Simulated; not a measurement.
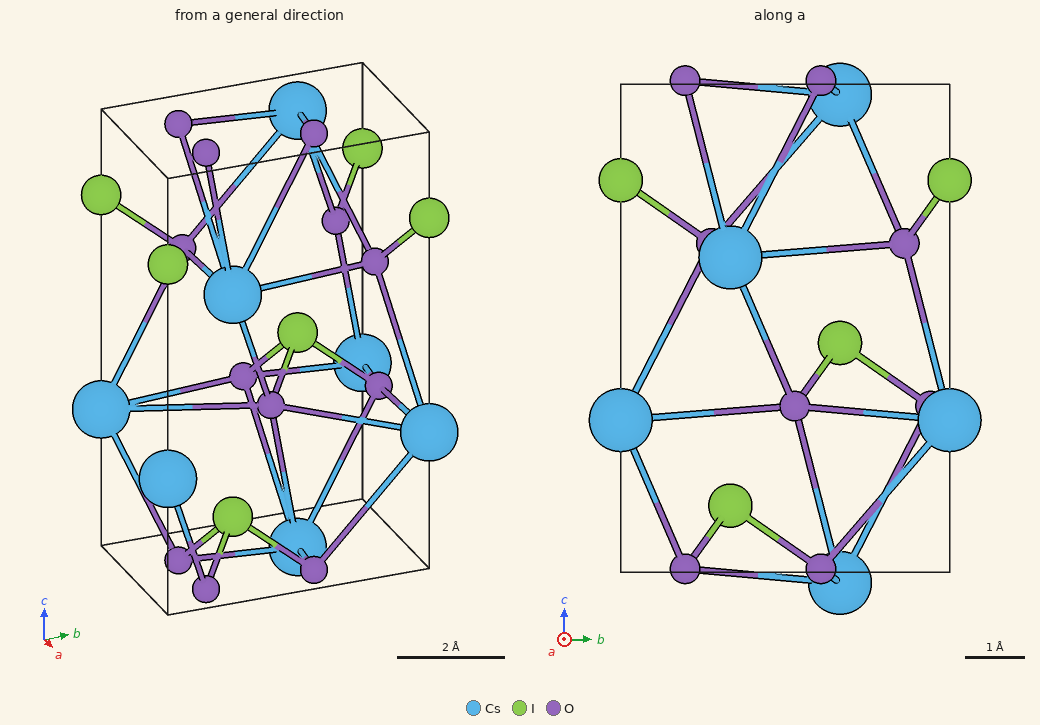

A ball-and-stick rendering, viewed from a general direction and along the a axis. The edges of the conventional unit cell are marked.

Contacts drawn as bonds: Cs–O up to 4.03 Å, I–O up to 2.38 Å (cut-off distances).

Determine the stoichiometry.

Answer. CsIO3. The cell holds 3 Cs, 3 I, 9 O, counting shared atoms by their share.

Identify the Bravais lattice.

Answer. Rhombohedral (trigonal R) lattice; the crystal system is trigonal.

Which of the 230 space groups is it?

Answer. R3m (No. 160), with Cs on 3a, I on 3a and O on 9b.

Its origin is a measured structure from the Crystallography Open Database. The cell was then strained or its atoms displaced on purpose. It was the input of a calculation with the program.

At this level of theory the cell isn't at rest (stretched, at -8 GPa and force components up to 4.6 eV/Å), so its distances can differ from those at equilibrium, the more so the softer the solid.

The LDA single point behind this (5 atoms in its input) took 5.1 s (wall time) on one thread (processor not recorded). The program was a development build.
